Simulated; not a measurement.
# Ga: 5 runs along one coordinate

System: Ga (2 atoms in the cell).
Method: Kohn-Sham DFT of a periodic cell, PBE, built-in PAW, no spin polarisation.

The 5 runs differ only in the geometry, by a strain of the cell at fixed fractional positions. Against run 3, the strain is εzz = η. The structure derives from an entry of the Crystallography Open Database.

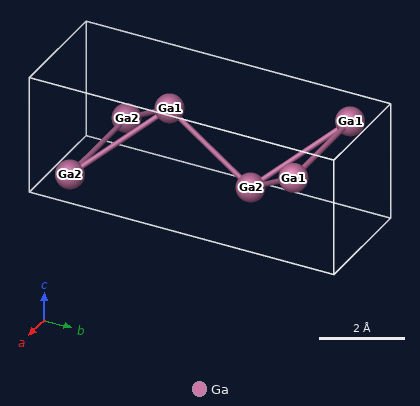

Figure 1. The structure of run 3 (ball-and-stick view of the cell 2 times as large as that of the calculation, set on its symmetry axes, seen at an oblique angle; atoms are numbered from 1 in the order of the input).

**Input of run 3**
```yaml
crystal:
  lattice:
    - [1.45, -4.065, 0.0]
    - [1.45, 4.065, 0.0]
    - [0.0, 0.0, 3.17]
  atoms:
    - { symbol: Ga, position: [0.133, 0.867, 0.75] }
    - { symbol: Ga, position: [0.867, 0.133, 0.25] }
hamiltonian:
  xc: pbe
  pseudopotentials: { kind: paw }
kpoints:
  mp_grid: { grid: [8, 8, 7] }
  band_path:
    path:
      - [[0.0, 0.0, 0.0], [0.2818093587, 0.2818093587, 0.0], [0.0, 0.5, 0.0], [0.0, 0.5, 0.5], [0.2818093587, 0.2818093587, 0.5], [0.0, 0.0, 0.5], [0.0, 0.0, 0.0], [-0.5, 0.5, 0.0], [-0.2818093587, 0.7181906413, 0.0], [-0.2818093587, 0.7181906413, 0.5], [-0.5, 0.5, 0.5], [-0.5, 0.5, 0.0]]
      - [[0.0, 0.0, 0.5], [-0.5, 0.5, 0.5]]
    npoints: 14
scf:
  occupations: { method: fermi_dirac, width: 0.05 }
  n_extra_bands: 6
output:
  forces: true
  stress: true
  eigenvalues: true
  fatbands: false
```

Command:
```bash
dft run input.yaml --threads 2 --pin off --max-ram 5632MiB --backend cpu --events-out ev --progress --plain --runs-dir out
```

Run 4 differs from it as follows:
```diff
-    - [0.0, 0.0, 3.17]
+    - [0.0, 0.0, 3.2334]
```

**Results, with one run withheld**

| run | strain parameter η (%) | free energy per atom, from the lowest run given (meV) | pressure (GPa) |
| --- | --- | --- | --- |
| 1 | −2.0000 | 6.70 | 2.74 |
| 2 | −1.0000 | 4.13 | 2.14 |
| 3 | 0.0000 | 2.58 | 1.61 |
| 4 | 2.0000 | ? | ? |
| 5 | 4.0000 | 0.00 | −0.24 |

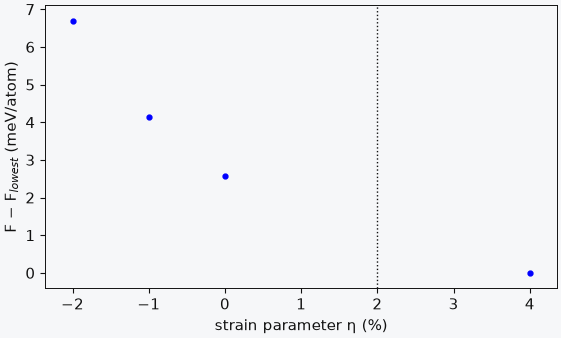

Figure 2. Free energy per atom of the runs given; the dotted line marks run 4.

Estimate the energy of run 4 from the others.

A quadratic polynomial in the coordinate, fitted to the 4 runs given, misses them by at most 0.18 meV per atom. With x = η − 0.2500, it reads F = 2.0881 − 1.4689 x + 0.24374 x² (meV per atom). At run 4 it gives 0.26 meV per atom, and the run itself gives 1.10. The fit has its minimum at η = 3.2633 %.

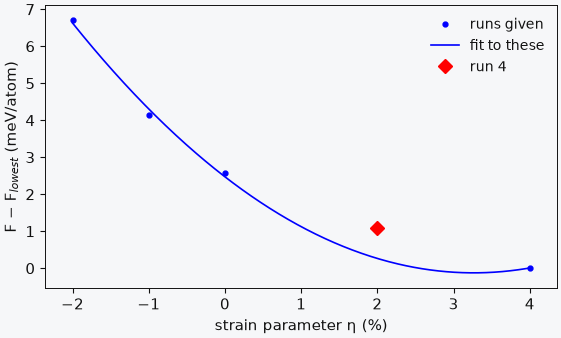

Figure 3. The fit and the withheld run.

**Output, shortened to warnings, some set-up lines, iterations and results (run 4)**
```
Basis set: ecut = 420 eV, 735 PW (Γ), exchange–correlation on 60×60×48 points (8 copies of the dense FFT grid, shifted against one another)
Symmetry: 8 space group operations
k-points: 84 of 448
Initial density: superposition of atomic densities (neutral atoms: chi_scale 0, normalization atom), corrected by the library's trained network
[...]
SCF iter   1: F=—  HF=-7565.975939 eV  |F-HF|=—  |Δ(HF+E_count)|=         —  Δρ=1.19e-3  dr2=5.41e-4  ethr=1.77e-3  ⟨swp⟩=5.6  Hψ=7790  notcnv=0  defer=20
SCF iter   2: F=—  HF=-7565.975527 eV  |F-HF|=—  |Δ(HF+E_count)|=   4.12e-4  Δρ=8.01e-4  dr2=2.84e-4  ethr=2.08e-6  ⟨swp⟩=2.0  Hψ=3188  notcnv=0  defer=23
SCF iter   3: F=—  HF=-7565.975504 eV  |F-HF|=—  |Δ(HF+E_count)|=   2.36e-5  Δρ=4.87e-4  dr2=1.43e-4  ethr=1.09e-6  ⟨swp⟩=2.0  Hψ=2339  notcnv=0  defer=23
SCF iter   4: F=—  HF=-7565.975516 eV  |F-HF|=—  |Δ(HF+E_count)|=   1.23e-5  Δρ=2.87e-4  dr2=3.82e-5  ethr=5.49e-7  ⟨swp⟩=1.4  Hψ=1575  notcnv=0  defer=23
SCF iter   5: F=—  HF=-7565.975521 eV  |F-HF|=—  |Δ(HF+E_count)|=   5.49e-6  Δρ=1.87e-4  dr2=7.30e-6  ethr=1.47e-7  ⟨swp⟩=1.9  Hψ=1649  notcnv=0  defer=23
SCF iter   6: F=—  HF=-7565.975518 eV  |F-HF|=—  |Δ(HF+E_count)|=   3.35e-6  Δρ=2.42e-5  dr2=1.71e-7  ethr=2.81e-8  ⟨swp⟩=2.0  Hψ=2411  notcnv=0  defer=23
SCF iter   7: F=-7565.975518 eV  HF=-7565.975518 eV  |F-HF|=9.05e-9  |Δ(HF+E_count)|=   6.03e-8  Δρ=7.31e-6  dr2=9.29e-9  ethr=3.85e-10  ⟨swp⟩=6.8  Hψ=8027  notcnv=0
SCF 1 converged in 7 iterations: F = -7565.975518 eV  dr2 = 9.29e-9
NSCF: frozen V_eff on 170 k-points
SCF converged after 7 iterations
Free energy (F): -7565.975518 eV
Harris-Foulkes:  -7565.975518 eV  (|F-HF|=9.05e-9)
Internal energy: -7565.966124 eV  (E = F + TS)
E sigma→0 (E₀):  -7565.970821 eV
Entropy (-TS):   -0.009394 eV (-4.697 meV/atom)
Fermi energy:    9.682413 eV
--- Per-component energies (eV) ---
  E_band       = -75.997652
  E_kinetic    = 229.588678
  E_local      = -3626.618092  (includes V_loc(G=0)·N_el)
  E_nonlocal   = 844.657557
  E_hartree    = 1702.398282
  E_xc         = -138.738553
  E_vxc        = -116.300052  (∫ρ·V_xc dr)
  E_paw        = -3971.553431  (= ΣΔE_a)
  E_vpaw       = -812.129181  (= ΣTr[D̂ρ^β])
  E_aug_tail   = -0.000239  (compensation charges beyond the density's cutoff)
  E_ewald      = -2605.700326
  E_smearing   = -0.009394  (= −TS)
  E_closure    = 0.000000  (closes the sum)
  Σ components = -7565.975518   (vs F -7565.975518, Δ=0.00e0)
--- Forces (eV/Å), atoms counted from 1 ---
  atom   1  Ga     0.00000000    -0.18026371     0.00000000
  atom   2  Ga     0.00000000     0.18026371     0.00000000
  max |Σ_I F_I| component: 0.00e0 eV/Å
--- Stress (GPa, compression-positive) ---
       -0.407328       0.000000       0.000000
        0.000000       2.038323       0.000000
        0.000000       0.000000       0.261679
  P = ⅓ Tr σ = 0.6309 GPa (6.309 kbar)
```

Timing: 5 timed runs behind this (PBE band structure; inputs of 2 atoms) took 3.3 to 3.8 s of wall time each (median 3.5 s), on 2 threads of Arm Neoverse V1. The hosts were shared with other jobs. The program was a development build.
